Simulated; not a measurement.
Hf16HO32: single-point calculation (part 1 of 2)

Hf16HO32 (defect cell, 49 atoms in the cell), computed with DFT PBE, scalar-relativistic, plane waves, PAW, spin-polarised.

The structure derives from a Materials Project entry.

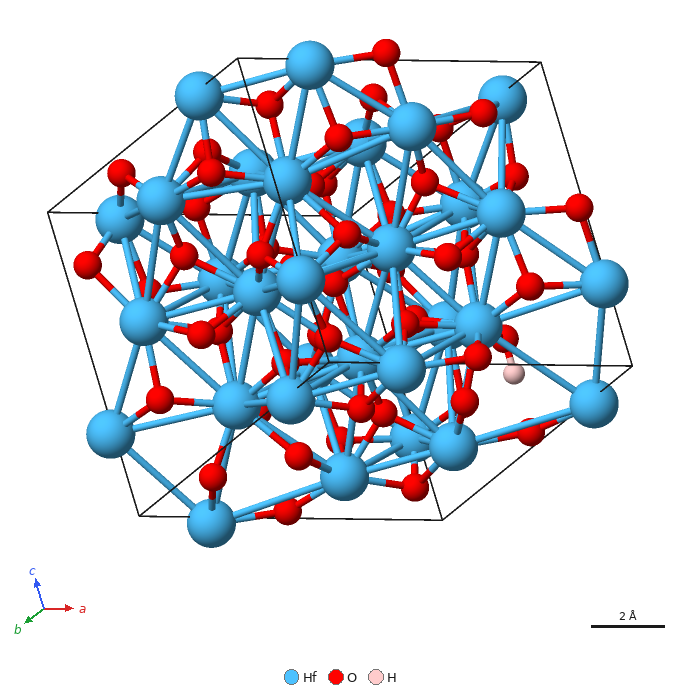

**Figure 1.** The input geometry (ball-and-stick view of the cell of the calculation, seen at an oblique angle). An atom can appear more than once, as a periodic image.

**Input**
```yaml
crystal:
  lattice:
    - [-5.080319, 5.164867, 4.890884]
    - [5.080319, -5.164867, 4.890884]
    - [5.080319, 5.164867, -4.890884]
  atoms:
    - { symbol: Hf, position: [-0.0057913423, 0.0077933199, 0.2742826574] }
    - { symbol: Hf, position: [0.4976682455, 0.4960464399, 0.2705747029] }
    - { symbol: Hf, position: [0.5134282892, 0.0056953736, 0.7843876052] }
    - { symbol: Hf, position: [0.0065042272, 0.5135825739, 0.792094304] }
    - { symbol: Hf, position: [0.7420538804, 0.0306237541, 0.5150723817] }
    - { symbol: Hf, position: [0.2482144628, 0.5300079454, 0.5039676227] }
    - { symbol: Hf, position: [0.240131002, 0.0099264782, 0.9849802261] }
    - { symbol: Hf, position: [0.7398028734, 0.5262566154, 0.9983109489] }
    - { symbol: Hf, position: [0.7129777739, 0.2345989204, 0.2467525471] }
    - { symbol: Hf, position: [0.2282541765, 0.7384234986, 0.2358425522] }
    - { symbol: Hf, position: [0.2184645226, 0.2250451427, 0.7138074843] }
    - { symbol: Hf, position: [0.7165943141, 0.7351658822, 0.7215010107] }
    - { symbol: Hf, position: [0.0314115695, 0.2502609464, 0.0030854152] }
    - { symbol: Hf, position: [0.5234849759, 0.7491509775, 0.0098348842] }
    - { symbol: Hf, position: [0.5209618393, 0.2567194891, 0.5116629267] }
    - { symbol: Hf, position: [0.0225365423, 0.7602734164, 0.5192701885] }
    - { symbol: O, position: [0.9587568263, 0.4612072474, 0.0160664698], spin: 0.5 }
    - { symbol: O, position: [0.4744472485, 0.971258152, 0.0087075441] }
    - { symbol: O, position: [0.4627635839, 0.4693688654, 0.5047074616] }
    - { symbol: O, position: [0.9553189797, 0.9665727452, 0.5029182903] }
    - { symbol: O, position: [0.2770690337, 0.278619131, -0.0083930047] }
    - { symbol: O, position: [0.7805427593, 0.7938543256, 0.0002160219] }
    - { symbol: O, position: [0.788499319, 0.2957265567, 0.5148038118] }
    - { symbol: O, position: [0.2875539612, 0.7946445038, 0.5089285037] }
    - { symbol: O, position: [0.7449808119, 0.0049613299, 0.2609084136] }
    - { symbol: O, position: [0.2510292822, 0.5065959481, 0.2568871645] }
    - { symbol: O, position: [0.275788659, 0.0260249901, 0.754455897] }
    - { symbol: O, position: [0.7605151833, 0.5198586549, 0.7581100103] }
    - { symbol: O, position: [0.4703788061, 0.2303419041, 0.2480635575] }
    - { symbol: O, position: [0.9875218142, 0.7474294067, 0.2546765258] }
    - { symbol: O, position: [1.0001524606, 0.2571125998, 0.7540272081] }
    - { symbol: O, position: [0.4791941532, 0.7373212982, 0.7550860003] }
    - { symbol: O, position: [0.2653475686, 0.1005469954, 0.4744985269] }
    - { symbol: O, position: [0.7586247674, 0.5543831204, 0.4319331794] }
    - { symbol: O, position: [0.7737272157, 0.0196203499, 0.8393975984], spin: 0.5 }
    - { symbol: O, position: [0.2800026622, 0.60583924, 1.0012711049] }
    - { symbol: O, position: [0.9723938764, 0.4707521204, 0.3281742143], spin: 0.5 }
    - { symbol: O, position: [0.4738765302, 0.9689094729, 0.3360227711] }
    - { symbol: O, position: [0.4684615854, 0.450542117, 0.815746956] }
    - { symbol: O, position: [0.9785599515, 0.8704207574, 0.7601549118] }
    - { symbol: O, position: [0.6368594839, 0.2899799078, 0.0250568183], spin: 0.5 }
    - { symbol: O, position: [0.1194863977, 0.7903374727, 0.0238594488] }
    - { symbol: O, position: [0.1070310993, 0.2897845943, 0.5013570427] }
    - { symbol: O, position: [0.6066399891, 0.7734359438, 0.489696233] }
    - { symbol: O, position: [0.1139319885, 0.1179919738, 0.1392673457] }
    - { symbol: O, position: [0.6263891328, 0.6359238533, 0.1630775629] }
    - { symbol: O, position: [0.6260484299, 0.1651834693, 0.6840245716] }
    - { symbol: O, position: [0.131248681, 0.6458205169, 0.6783711594] }
    - { symbol: H, position: [0.9560419169, 0.4541687331, 0.2048043762], spin: 0.5 }
magnetization:
  spin_polarized: true
basis:
  ecutwfc: 420
  fft_grid_basis: typed
kpoints:
  mp_grid: { grid: [2, 2, 2] }
hamiltonian:
  xc: pbe
  pseudopotentials: { kind: paw }
scf:
  occupations: { method: gaussian, width: 0.05 }
output:
  forces: true
  stress: false
  eigenvalues: true
  bader: true
  write_density: true
  volumetric_format: npy
  populations: true
```

Run on 4 threads of Arm Neoverse V1, 24 GiB of memory available, shared host.

Launched with:
```bash
dft run input.yaml --threads 4 --pin off --max-ram 10240MiB --backend cpu --events-out ev --progress --plain --runs-dir out
```

**Output**
```
Engine: dft, aarch64-unknown-linux-gnu
Pseudopotentials: kind: paw
Pseudopotential: Hf, paw, valence charge 26, recommended cutoff 420 eV (normal), Hf.paw
Pseudopotential: O, paw, valence charge 6, recommended cutoff 420 eV (normal), O.paw
Pseudopotential: H, paw, valence charge 1, recommended cutoff 420 eV (normal), H.paw
Functional definition: PBE
  parameter kappa = 0.804
  parameter beta = 0.06672455060314922
  exchange = pbe_x(kappa = kappa, mu = beta*pi^2/3)
  correlation = pbe_c(beta = beta)
Crystal: 49 atoms, lattice volume = 513.331 Å³
Basis set: ecut = 420 eV, 10089 PW (Γ), exchange–correlation on 120×120×120 points (8 copies of the dense FFT grid, shifted against one another)
Bands: 367, of which v1, the nominal top of the filled ones, is band 305 counted from 1 (304 counted from 0)
Symmetry: 1 space group operations
Space group: P1 (ITA 1), of the structure as read, at distance tolerance 8.0e-5 Å
Magnetic group: BNS 1.1 (UNI 1), of the structure as read, at distance tolerance 8.0e-5 Å
k-points: 8
Non-local potential: Hf, projectors of the file, l = 0: 3, l = 1: 2, l = 2: 2, l = 3: 3
Non-local potential: O, projectors of the file, l = 0: 2, l = 1: 2, l = 2: 1
Non-local potential: H, projectors of the file, l = 0: 2, l = 1: 1
PAW form: soft (Blöchl's): semilocal exchange-correlation on the pseudo side does not see the compensation charge
PAW one-centre angular grid: Hf, 590 points (default); XC on 64 Gauss nodes
PAW one-centre angular grid: O, 110 points (default); XC on 64 Gauss nodes
PAW one-centre angular grid: H, 110 points (default); XC on 64 Gauss nodes
Initial density: superposition of atomic densities (chi_scale 0.1, normalization cell, long waves kept (reshape's long-wave potential 0.10 eV rms))
Starting moments: Σ|m| = 2.5 μB on 5 of 49 sites
Initial wavefunctions: pseudopotential atomic-orbital guess
Functional: x = pbe(κ = 0.804, μ = 0.2195149727645171), c = pbe(β = 0.06672455060314922)
SCF iter   1: F=—  HF=-269799.464675 eV  |F-HF|=—  |Δ(HF+E_count)|=         —  Δρ=5.16e-2 (↑5.16e-2 ↓4.41e-2)  dr2=4.06e1  dr2_m=8.71e-1  M=0.091 μB ∫|m|=0.371 μB  β_m=0.30  ethr=3.10e-3  ⟨swp⟩=5.0  Hψ=17232  notcnv=0  defer=277
Mixer restart at iter 1: flushing history
preconditioner: auto → Kerker (q_TF=auto, 2.807 Å⁻¹)  [metal: Δε(μ)=0.034 eV  Ē_g=18.982 eV  σ=0.050 eV  W_gap=0.37  n_scr=192 (ndim 8)  ℏωp=39.4 eV  f_vac=0.000  D(μ)=5.54/eV (n_scr^D=18)]
spin=Collinear: Kerker preconditioning applied to the charge; magnetization (m = ρ↑ − ρ↓) channel mixes plain (no charge-response kernel on spin).
SCF iter   2: F=—  HF=-269793.725599 eV  |F-HF|=—  |Δ(HF+E_count)|=    5.74e0  Δρ=3.37e-2 (↑3.37e-2 ↓3.09e-2)  dr2=1.92e1  dr2_m=4.63e-1  M=0.149 μB ∫|m|=0.325 μB  β_m=0.54  ethr=3.10e-3  ⟨swp⟩=3.0  Hψ=10445  notcnv=0  defer=890
SCF iter   3: F=—  HF=-269794.851507 eV  |F-HF|=—  |Δ(HF+E_count)|=    1.13e0  Δρ=1.34e-2 (↑1.20e-2 ↓1.34e-2)  dr2=3.86e0  dr2_m=3.16e-2  M=0.334 μB ∫|m|=0.474 μB  β_m=0.59  ethr=3.10e-3  ⟨swp⟩=2.5  Hψ=9162  notcnv=0  defer=890
SCF iter   4: F=—  HF=-269795.395005 eV  |F-HF|=—  |Δ(HF+E_count)|=   5.43e-1  Δρ=5.50e-3 (↑5.46e-3 ↓5.50e-3)  dr2=6.52e-1  dr2_m=1.28e-2  M=0.704 μB ∫|m|=0.711 μB  β_m=0.70  ethr=6.33e-4  ⟨swp⟩=2.0  Hψ=11573  notcnv=0  defer=899
SCF iter   5: F=—  HF=-269795.563608 eV  |F-HF|=—  |Δ(HF+E_count)|=   1.69e-1  Δρ=2.78e-3 (↑2.78e-3 ↓2.61e-3)  dr2=2.00e-1  dr2_m=8.92e-3  M=1.000 μB ∫|m|=1.012 μB  β_m=0.85  ethr=1.07e-4  ⟨swp⟩=2.6  Hψ=9492  notcnv=0  defer=896
preconditioner: auto → Resta (q_TF=auto, 2.807 Å⁻¹)  ε∞=5.6  [insulator: Δε(μ)=0.297 eV  Ē_g=18.302 eV  σ=0.050 eV  W_gap=1.00  n_scr=192 (ndim 8)  ℏωp=39.4 eV  f_vac=0.002  D(μ)=0.00/eV (n_scr^D=0)  ε∞_Penn≈5.6]
spin=Collinear: Resta preconditioning applied to the charge; magnetization (m = ρ↑ − ρ↓) channel mixes plain (no charge-response kernel on spin).
SCF iter   6: F=—  HF=-269795.605516 eV  |F-HF|=—  |Δ(HF+E_count)|=   4.19e-2  Δρ=1.38e-3 (↑1.38e-3 ↓1.35e-3)  dr2=2.98e-2  dr2_m=1.88e-3  M=1.000 μB ∫|m|=1.032 μB  β_m=0.79  ethr=3.28e-5  ⟨swp⟩=2.9  Hψ=10991  notcnv=0  defer=890
SCF iter   7: F=—  HF=-269795.594852 eV  |F-HF|=—  |Δ(HF+E_count)|=   1.07e-2  Δρ=6.90e-4 (↑6.45e-4 ↓6.90e-4)  dr2=7.78e-3  dr2_m=2.93e-4  M=1.000 μB ∫|m|=1.029 μB  β_m=0.86  ethr=4.90e-6  ⟨swp⟩=2.2  Hψ=11004  notcnv=0  defer=890
SCF iter   8: F=—  HF=-269795.596778 eV  |F-HF|=—  |Δ(HF+E_count)|=   1.93e-3  Δρ=2.35e-4 (↑2.12e-4 ↓2.35e-4)  dr2=9.62e-4  dr2_m=3.53e-5  M=1.000 μB ∫|m|=1.025 μB  β_m=0.85  ethr=1.28e-6  ⟨swp⟩=2.2  Hψ=11110  notcnv=0  defer=886
SCF iter   9: F=—  HF=-269795.596977 eV  |F-HF|=—  |Δ(HF+E_count)|=   1.99e-4  Δρ=1.09e-4 (↑1.04e-4 ↓1.09e-4)  dr2=2.00e-4  dr2_m=3.85e-6  M=1.000 μB ∫|m|=1.025 μB  β_m=0.74  ethr=1.58e-7  ⟨swp⟩=2.0  Hψ=10744  notcnv=0  defer=886
SCF iter  10: F=—  HF=-269795.596918 eV  |F-HF|=—  |Δ(HF+E_count)|=   5.92e-5  Δρ=4.89e-5 (↑4.89e-5 ↓4.88e-5)  dr2=4.07e-5  dr2_m=1.97e-6  M=1.000 μB ∫|m|=1.025 μB  β_m=0.77  ethr=3.28e-8  ⟨swp⟩=3.0  Hψ=10779  notcnv=0  defer=886
SCF iter  11: F=—  HF=-269795.596927 eV  |F-HF|=—  |Δ(HF+E_count)|=   9.07e-6  Δρ=2.23e-5 (↑2.09e-5 ↓2.23e-5)  dr2=1.01e-5  dr2_m=7.41e-8  M=1.000 μB ∫|m|=1.026 μB  β_m=0.79  ethr=6.68e-9  ⟨swp⟩=2.0  Hψ=10744  notcnv=0  defer=886
SCF iter  12: F=—  HF=-269795.596929 eV  |F-HF|=—  |Δ(HF+E_count)|=   1.90e-6  Δρ=1.04e-5 (↑1.04e-5 ↓1.04e-5)  dr2=1.96e-6  dr2_m=4.04e-9  M=1.000 μB ∫|m|=1.026 μB  β_m=0.73  ethr=1.67e-9  ⟨swp⟩=2.0  Hψ=10584  notcnv=0  defer=886
SCF iter  13: F=—  HF=-269795.596929 eV  |F-HF|=—  |Δ(HF+E_count)|=   2.51e-8  Δρ=3.56e-6 (↑3.52e-6 ↓3.56e-6)  dr2=2.87e-7  dr2_m=5.52e-9  M=1.000 μB ∫|m|=1.026 μB  β_m=0.68  ethr=3.21e-10  ⟨swp⟩=2.0  Hψ=10696  notcnv=0  defer=886
SCF iter  14: F=—  HF=-269795.596929 eV  |F-HF|=—  |Δ(HF+E_count)|=   1.25e-8  Δρ=1.64e-6 (↑1.56e-6 ↓1.64e-6)  dr2=5.98e-8  dr2_m=6.30e-10  M=1.000 μB ∫|m|=1.026 μB  β_m=0.84  ethr=1.64e-11  ⟨swp⟩=9.6  Hψ=27580  notcnv=0
SCF iter  15: F=-269795.596929 eV  HF=-269795.596929 eV  |F-HF|=5.12e-9  |Δ(HF+E_count)|=   2.92e-8  Δρ=6.58e-7 (↑6.19e-7 ↓6.58e-7)  dr2=7.67e-9  dr2_m=8.23e-11  M=1.000 μB ∫|m|=1.026 μB  ethr=9.82e-12  ⟨swp⟩=3.8  Hψ=14880  notcnv=0
SCF 1 converged in 15 iterations: F = -269795.596929 eV  dr2 = 7.67e-9
  greatest PAW one-centre occupation: 0.999 electrons in one spin orbital (limit 2), on the Hf atom at site 2 (counted from 0), in its partial waves of l = 0
```

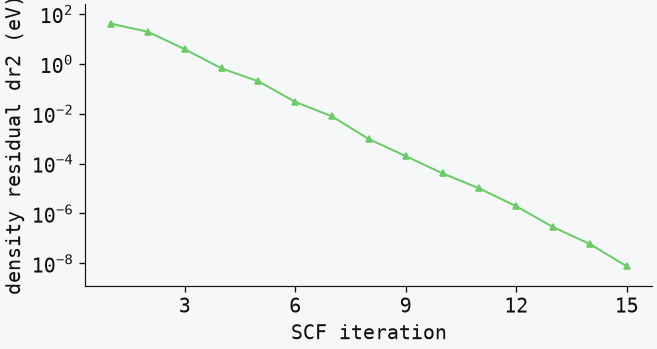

**Figure 2.** Convergence of the self-consistent field: density residual dr2 against the SCF iteration. The residual falls at every step.

```
SCF converged after 15 iterations
Magnetization: 1.0000 μB (305.0000 up, 304.0000 down)
Absolute magnetization: 1.0330 μB (∫|ρ↑−ρ↓|, with the PAW one-centre terms)
Spin contamination: 0.0019 ħ² per cell (⟨S²⟩ above its minimum at these occupations)
Per-site moments (μB) at R_I (Å): [(0.02230748866911732, 0.8398246009241184), (0.002032935692877493, 0.8248607818701551), (0.003482236863509169, 0.8219783279522082), (0.0011578868160296936, 0.821948774655551), (0.004553568732365444, 0.8283518505438334), (0.0035145627876407254, 0.8195203190255724), (0.005449589936503277, 0.8288971644284334), (0.004056694274631904, 0.8434116930741766), (0.05785079928399309, 0.8455491833001189), (0.0011738899196659523, 0.8169090142961123), (0.001949432765055956, 0.8166266160281878), (0.002143430428887695, 0.8255239850132813), (0.05531101272008341, 0.8222445973435293), (0.0007537072098414253, 0.820246658709946), (0.0006167232792576302, 0.8203452115581884), (0.005201259701733151, 0.8337126725030366), (0.00011236813140802265, 0.6920272170867341), (0.0061979930221029034, 0.8832866671926874), (-3.260911049892539e-5, 0.8730240650139767), (0.00020261438459934396, 0.8775898678950041), (0.003944314699752243, 0.8682718695788443), (0.0018803982297420396, 0.8756374742994477), (0.0026793973795785028, 0.8455491833001189), (0.000327044105018677, 0.8760148144976553), (0.013766067803525671, 0.8812764715099536), (0.001965236209821096, 0.8707616475112795), (0.00018844353743735398, 0.8602453098756454), (0.0009564330775197327, 0.8680114953828313), (0.007428078052203451, 0.8705890275269311), (0.0016895669808656064, 0.8826665117570056), (0.006762364684009529, 0.8755972484275658), (0.0004073576104272766, 0.8441143931507726), (8.158613666413818e-5, 0.8203452115581884), (0.0011621239129843894, 0.8337126725030366), (0.019086527715492088, 0.8222445973435293), (-2.5344350179333843e-6, 0.820246658709946), (0.01219808374840786, 0.41134793779343737), (0.0003660630168596478, 0.8169090142961123), (0.00045438479353046536, 0.8166266160281878), (0.0009410200078632028, 0.8255239850132813), (0.01218103031514986, 0.8434116930741766), (0.0007446668519552653, 0.8288971644284334), (0.006758833856539791, 0.8195203190255724), (0.001188285759288516, 0.8283518505438334), (0.012541759197423744, 0.8398246009241184), (0.0008195636351973134, 0.8248607818701551), (0.0003427681612109357, 0.8219783279522082), (0.000781256012186321, 0.821948774655551), (5.425287114922226e-5, 0.41134793779343737)]
Free energy (F): -269795.596929 eV
Harris-Foulkes:  -269795.596929 eV  (|F-HF|=5.12e-9)
Internal energy: -269795.596929 eV  (E = F + TS)
E sigma→0 (E₀):  -269795.596929 eV
Fermi energy:    19.515631 eV
--- Per-component energies (eV) ---
  E_band       = 1053.602982
  E_kinetic    = 12423.962777
  E_local      = -91828.108554  (includes V_loc(G=0)·N_el)
  E_nonlocal   = -18343.294287
  E_hartree    = 42236.932854
  E_xc         = -7189.290077
  E_vxc        = -7310.209762  (∫ρ·V_xc dr)
  E_paw        = -115905.918172  (= ΣΔE_a)
  E_vpaw       = 21637.302073  (= ΣTr[D̂ρ^β])
  E_aug_tail   = 0.078626  (compensation charges beyond the density's cutoff)
  E_ewald      = -91189.960094
  E_smearing   = -0.000000  (= −TS)
  E_closure    = 0.000000  (closes the sum)
  Σ components = -269795.596929   (vs F -269795.596929, Δ=0.00e0)
--- Forces (eV/Å), atoms counted from 1 ---
  atom   1  Hf    -0.03976150     0.00799022     0.00346496
  atom   2  Hf    -0.09519603     0.05930144    -0.04253115
  atom   3  Hf    -0.00829340     0.03841435    -0.01858374
  atom   4  Hf    -0.01171098    -0.03950145    -0.01769769
  atom   5  Hf    -0.01059582    -0.01531166     0.06157733
  atom   6  Hf    -0.02370258     0.07540250    -0.01570585
  atom   7  Hf     0.08891275     0.11794802     0.00407376
  atom   8  Hf    -0.02229219     0.00570887     0.05767952
  atom   9  Hf     0.02512829    -0.06847421    -0.07360823
  atom  10  Hf    -0.02661399    -0.03717504     0.03628657
  atom  11  Hf    -0.03048628    -0.01062719     0.05246667
  atom  12  Hf     0.06861719     0.03189167    -0.04285330
  atom  13  Hf     0.01791084    -0.04643001    -0.04072286
  atom  14  Hf    -0.08035406    -0.01580053     0.05125811
  atom  15  Hf    -0.07218111    -0.06121964     0.03987804
  atom  16  Hf    -0.00314378    -0.04718239     0.00370322
  atom  17  O     -0.04224684     0.01783422    -0.03445603
  atom  18  O     -0.02601139    -0.01293810    -0.01663072
  atom  19  O      0.01964310     0.00514273    -0.00485322
  atom  20  O      0.00954203    -0.02395424    -0.02572429
  atom  21  O     -0.00940618    -0.01991180     0.00614683
  atom  22  O     -0.00432567    -0.01913076     0.00317533
  atom  23  O      0.07504421     0.04240735     0.01112707
  atom  24  O     -0.02047629     0.00276559     0.00552041
  atom  25  O      0.00486570     0.02409619    -0.01215261
  atom  26  O      0.02755073     0.00101502    -0.01272351
  atom  27  O      0.00114269    -0.01515238    -0.01858498
  atom  28  O     -0.02989925    -0.00280425    -0.00671798
  atom  29  O      0.02025746    -0.02334998    -0.02497674
  atom  30  O     -0.01646038     0.00693764    -0.00142415
  atom  31  O      0.03109296    -0.00783895     0.02375431
  atom  32  O      0.02182910    -0.00703408    -0.00056744
  atom  33  O      0.02275669     0.05519193     0.04565920
  atom  34  O      0.05153171     0.01133565     0.04081394
  atom  35  O     -0.06614927     0.02374697    -0.00083778
  atom  36  O      0.00301481    -0.00388180    -0.05496496
  atom  37  O     -0.01223085     0.03334859     0.01670908
  atom  38  O      0.01204145     0.04206138    -0.02488552
  atom  39  O      0.01798128    -0.03525896    -0.02615072
  atom  40  O     -0.02406067    -0.00381350     0.00708765
  atom  41  O      0.01698268    -0.02194835     0.03507182
  atom  42  O     -0.01421105    -0.01453480     0.00948605
  atom  43  O      0.03383740    -0.02067378     0.04940881
  atom  44  O     -0.00464749    -0.01314937    -0.02846017
  atom  45  O      0.02502617    -0.03178828    -0.00269236
  atom  46  O      0.01881668     0.00197657     0.00866101
  atom  47  O     -0.01890091    -0.02879259     0.00574969
  atom  48  O      0.02741467     0.03624204    -0.04661955
  atom  49  H      0.07239454     0.00692423     0.01637822
  max |Σ_I F_I| component: 2.28e-5 eV/Å
--- Band table (eV; the first three rows and the last of 16) ---
```

Cost: the run behind this (49 atoms in its input) took 5.4 min (wall time) on 4 threads of Arm Neoverse V1. The machine was shared, and the program was a development build.
